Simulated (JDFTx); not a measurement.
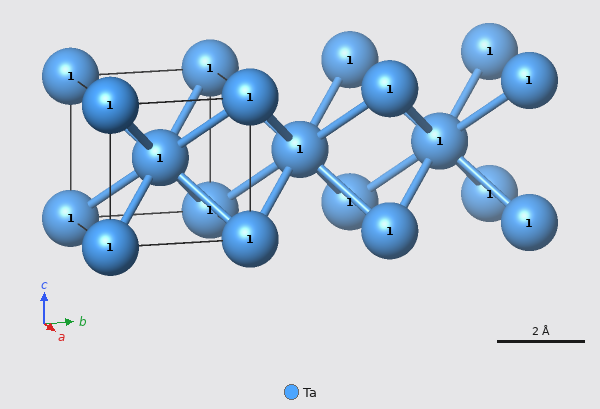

**Figure 1.** The input geometry (ball-and-stick view of the cell 2 times as large as that of the calculation, set on its symmetry axes, repeated 1 × 3 × 1, seen slightly off an axis; atoms are numbered from 1 in the order of the input). An atom can appear more than once, as a periodic image.

## Single-point calculation at one volume of an equation of state of Ta

The run: single-point calculation at one volume of an equation of state of Ta (Im-3m, 1 atom in the cell). Method and program: Kohn-Sham DFT of a periodic cell, PBEsol, PseudoDojo-SR-PBEsol-0.4.1-standard, no spin polarisation (JDFTx 1.7.0 (patched build)).

The structure derives from an entry of the Crystallography Open Database. It belongs to a series of runs on one base structure; here: volume scaled by 1.06.

The program's output
```
*************** JDFTx 1.7.0 (patched build) ***************

Input parsed successfully to the following command list (including defaults):
[... the input with its defaults ...]

---------- Setting up symmetries ----------

Found 48 point-group symmetries of the bravais lattice
Found 48 space-group symmetries with basis
Applied RMS atom displacement 0 bohrs to make symmetries exact.

---------- Initializing the Grid ----------
R =
[     -3.18167      3.18167      3.18167  ]
[      3.18167     -3.18167      3.18167  ]
[      3.18167      3.18167     -3.18167  ]
unit cell volume = 128.832
G =
[ -2.20638e-17   0.987404   0.987404  ]
[   0.987404 -2.20638e-17   0.987404  ]
[   0.987404   0.987404 -2.20638e-17  ]
Minimum fftbox size, Smin = [  28  28  28  ]
Chosen fftbox size, S = [  28  28  28  ]

---------- Exchange Correlation functional ----------
Initalized PBEsol GGA exchange.
Initalized PBEsol GGA correlation.

---------- Setting up pseudopotentials ----------
Width of ionic core gaussian charges (only for fluid interactions / plotting) set to 0

Reading pseudopotential file 'pseudo/Ta.upf':
  'Ta' pseudopotential, 'PBESOL' functional
  Generated using ONCVPSP code by D. R. Hamann
  13 valence electrons, 4 orbitals, 8 projectors, 1001 radial grid points, with lMax = 3
    5S    l: 0   occupation:  2.0   eigenvalue: -2.683866
    5P    l: 1   occupation:  6.0   eigenvalue: -1.448529
    5D    l: 2   occupation:  3.0   eigenvalue: -0.133056
    6S    l: 0   occupation:  2.0   eigenvalue: -0.201047
  Core radius for overlap checks: 2.22 bohrs.

Initialized 1 species with 1 total atoms.

Folded 1 k-points by 11x11x11 to 1331 k-points.

---------- Setting up k-points, bands, fillings ----------
Reduced to 56 k-points under symmetry.
Computing the number of bands and number of electrons
Calculating initial fillings.
nElectrons:  13.000000   nBands: 12   nStates: 56

----- Setting up reduced wavefunction bases (one per k-point) -----
average nbasis = 960.956 , ideal nbasis = 960.983

---------- Setting up ewald sum ----------
Optimum gaussian width for ewald sums = 1.986565 bohr.
Real space sum over 2197 unit cells with max indices [  6  6  6  ]
Reciprocal space sum over 2197 terms with max indices [  6  6  6  ]

---------- Allocating electronic variables ----------
Initializing wave functions:  linear combination of atomic orbitals
Note: number of bands (12) exceeds available atomic orbitals (10)
Ta pseudo-atom occupations:   s ( 2 2 )  p ( 6 )  d ( 3 )
	FillingsUpdate:  mu: +0.643596047  nElectrons: 13.000000
LCAOMinimize: Iter:   0  F: -59.1011733638606174  |grad|_K:  2.764e-04  alpha:  1.000e+00
	FillingsUpdate:  mu: +0.645198982  nElectrons: 13.000000
LCAOMinimize: Iter:   1  F: -59.1014193630626039  |grad|_K:  2.542e-06  alpha:  7.985e-01  linmin: -2.166e-03  cgtest:  1.256e-02
LCAOMinimize: Encountered beta<0, resetting CG.
	FillingsUpdate:  mu: +0.645197173  nElectrons: 13.000000
LCAOMinimize: Iter:   2  F: -59.1014193887263275  |grad|_K:  3.783e-08  alpha:  9.847e-01  linmin: -9.979e-04  cgtest:  4.768e-03
	FillingsUpdate:  mu: +0.645197357  nElectrons: 13.000000
LCAOMinimize: Iter:   3  F: -59.1014193887333121  |grad|_K:  9.137e-09  alpha:  1.119e+00  linmin:  2.221e-01  cgtest: -8.627e-01
LCAOMinimize: Converged (|Delta F|<1.000000e-06 for 2 iters).

-------- Electronic minimization -----------
Will mix electronic density at each iteration.
	FillingsUpdate:  mu: +0.645197357  nElectrons: 13.000000
	FillingsUpdate:  mu: +0.633048319  nElectrons: 13.000000
SCF: Cycle:  0   F: -59.122785662510566   dF: -2.137e-02   |Residual|: 3.625e-02   |deigs|: 8.566e-02
	FillingsUpdate:  mu: +0.629825221  nElectrons: 13.000000
SCF: Cycle:  1   F: -59.123669616964314   dF: -8.840e-04   |Residual|: 1.611e-02   |deigs|: 7.888e-03
	FillingsUpdate:  mu: +0.627649902  nElectrons: 13.000000
SCF: Cycle:  2   F: -59.123827764131029   dF: -1.581e-04   |Residual|: 2.996e-03   |deigs|: 5.083e-03
	FillingsUpdate:  mu: +0.627871261  nElectrons: 13.000000
SCF: Cycle:  3   F: -59.123828647874333   dF: -8.837e-07   |Residual|: 7.836e-04   |deigs|: 7.564e-04
	FillingsUpdate:  mu: +0.627770047  nElectrons: 13.000000
SCF: Cycle:  4   F: -59.123829265764847   dF: -6.179e-07   |Residual|: 1.612e-04   |deigs|: 2.772e-04
	FillingsUpdate:  mu: +0.627747250  nElectrons: 13.000000
SCF: Cycle:  5   F: -59.123829282562774   dF: -1.680e-08   |Residual|: 1.358e-04   |deigs|: 9.619e-05
	FillingsUpdate:  mu: +0.627760116  nElectrons: 13.000000
SCF: Cycle:  6   F: -59.123829295114895   dF: -1.255e-08   |Residual|: 7.383e-06   |deigs|: 7.494e-05
	FillingsUpdate:  mu: +0.627760710  nElectrons: 13.000000
SCF: Cycle:  7   F: -59.123829295535920   dF: -4.210e-10   |Residual|: 1.810e-05   |deigs|: 6.404e-05
	FillingsUpdate:  mu: +0.627759630  nElectrons: 13.000000
SCF: Cycle:  8   F: -59.123829295763372   dF: -2.275e-10   |Residual|: 2.501e-06   |deigs|: 6.433e-05
SCF: Converged (|Delta E|<1.000000e-09 for 2 iters).

Setting wave functions to eigenvectors of Hamiltonian

# Stress tensor in Cartesian coordinates [Eh/a0^3]:
[  0.000479905            0            0  ]
[            0  0.000479905            0  ]
[            0            0  0.000479905  ]

# Ionic positions in lattice coordinates:
ion Ta   0.000000000000000   0.000000000000000   0.000000000000000 1

# Forces in Cartesian coordinates:
force Ta   0.000000000000000   0.000000000000000   0.000000000000000 1

# Energy components:
   Eewald =      -48.3261004845370650
       EH =        7.6673385568704875
     Eloc =      -31.3468236813209629
      Enl =        4.5403556262429623
      Exc =      -14.6658312069930332
 Exc_core =        5.9556242432341078
       KE =       17.0520143743620380
-------------------------------------
     Etot =      -59.1234225721414575
       TS =        0.0004067236219109
-------------------------------------
        F =      -59.1238292957633718

IonicMinimize: Iter:   0  F: -59.123829295763372  |grad|_K:  0.000e+00
IonicMinimize: Converged (|grad|_K<1.000000e-04).

#--- Lowdin population analysis ---
# oxidation-state Ta +0.089

Dumping 'run.eigStats' ...
	eMin: -1.843726 at state 0 ( [ +0.000000 +0.000000 +0.000000 ] spin 0 )
	HOMO: +0.627692 at state 2 ( [ +0.000000 +0.000000 +0.181818 ] spin 0 )
	mu  : +0.627760
	LUMO: +0.628873 at state 13 ( [ +0.000000 +0.181818 +0.363636 ] spin 0 )
	eMax: +1.282364 at state 40 ( [ +0.181818 +0.272727 -0.272727 ] spin 0 )
	HOMO-LUMO gap: +0.001180
	Optical gap  : +0.011482 at state 2 ( [ +0.000000 +0.000000 +0.181818 ] spin 0 )
Done!
```

The run was set up as follows.

Input
```
lattice Body-Centered Cubic 6.3633362386
coords-type Lattice
ion Ta     0.0000000000     0.0000000000     0.0000000000 1

ion-species pseudo/Ta.upf
elec-cutoff 29
elec-ex-corr gga-PBEsol
kpoint-folding 11 11 11
elec-smearing Fermi 0.0018374661
elec-n-bands 12
electronic-SCF nIterations 100 energyDiffThreshold 1e-09
electronic-minimize nIterations 30 energyDiffThreshold 1e-7
forces-output-coords Cartesian

dump-name run.$VAR
dump End Ecomponents EigStats BandEigs Kpoints Forces Stress
```

Launched with:
```bash
jdftx -c 1 -i Ta.in -o Ta.out
```

Key numbers

| quantity | value |
| --- | --- |
| outcome | converged |
| space group (tolerance 0.01 Å) | Im-3m (229) |
| electrons treated | 13 |
| free energy | −1608.8414 eV |
| Fermi energy | 17.082 eV |
| gap on the k-point mesh | none (metallic) |
| pressure | −14.12 GPa |
| largest force (length of the vector) | under 0.001 eV/Å |
| hardware | 1 thread of Intel Xeon (Sapphire Rapids), 32 GiB of memory available, shared host |
| wall time | 16 s |
| peak memory | 0.07 GiB |

Notes

Spin–orbit coupling is left out, which matters for Ta. The cell is under a tension of 14.1 GPa at this level, so it is not at its equilibrium volume.
